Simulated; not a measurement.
System: a (011) slab cut from Al₃Ni₂ (P-3m1), unrelaxed, ended by Al planes, 20 atoms in the cell.

```cif
data_structure
_symmetry_space_group_name_H-M 'P 1'
_symmetry_Int_Tables_number 1
_cell_length_a 4.0031
_cell_length_b 6.2960
_cell_length_c 25.2416
_cell_angle_alpha 90.000
_cell_angle_beta 90.000
_cell_angle_gamma 108.537
_cell_volume 603.18
loop_
_atom_site_label
_atom_site_type_symbol
_atom_site_fract_x
_atom_site_fract_y
_atom_site_fract_z
_atom_site_occupancy
Al1 Al 0.56049 0.12099 0.29713 1
Ni1 Ni 0.93580 0.87161 0.31129 1
Al2 Al 0.33135 0.66271 0.33229 1
Ni2 Ni 0.72690 0.45381 0.35328 1
Al3 Al 0.10221 0.20443 0.36745 1
Al4 Al 0.89185 0.78369 0.40894 1
Ni3 Ni 0.26716 0.53432 0.42310 1
Al5 Al 0.66271 0.32541 0.44410 1
Ni4 Ni 0.05826 0.11651 0.46509 1
Al6 Al 0.43357 0.86714 0.47925 1
Al7 Al 0.22320 0.44640 0.52075 1
Ni5 Ni 0.59851 0.19702 0.53491 1
Al8 Al 0.99406 0.98812 0.55590 1
Ni6 Ni 0.38961 0.77922 0.57690 1
Al9 Al 0.76492 0.52984 0.59106 1
Al10 Al 0.55455 0.10911 0.63255 1
Ni7 Ni 0.92986 0.85973 0.64672 1
Al11 Al 0.32541 0.65083 0.66771 1
Ni8 Ni 0.72096 0.44193 0.68871 1
Al12 Al 0.09627 0.19255 0.70287 1
```

Level of theory: DFT PBEsol, scalar-relativistic, plane waves, PAW, no spin polarisation, 9×6×1 k mesh, 420 eV cutoff, Gaussian smearing of 0.1 eV.

What does the potential across the slab give for the work function?

The work function is 4.39 eV, the same on both faces. The two vacuum levels agree, so the slab has no net dipole along its normal. The outermost atoms are 10.2 Å apart, which leaves 15.0 Å of vacuum in a cell 25.2 Å high.

The run has no spin polarisation, so a magnetic state may lie lower. The atoms aren't at rest in this cell (largest force 0.7 eV/Å), so the relaxed material can differ.

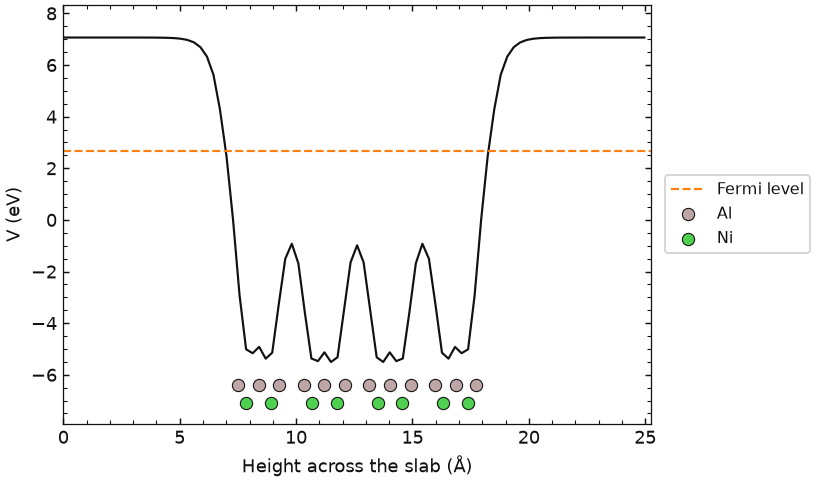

Plane-averaged electrostatic potential energy of an electron across the slab; circles at the bottom mark the heights of the atoms.

The PBEsol single point behind this (20 atoms in its input) took 54 s (wall time) on 2 threads of Intel Xeon 6975P-C (Granite Rapids), with a peak memory of 1.8 GiB. Command: `dft run input.yaml --threads 2 --pin off --max-ram 5120MiB --backend cpu --events-out ev --progress --plain --runs-dir out`. The host was shared, so the time is rough. The program was a development build.
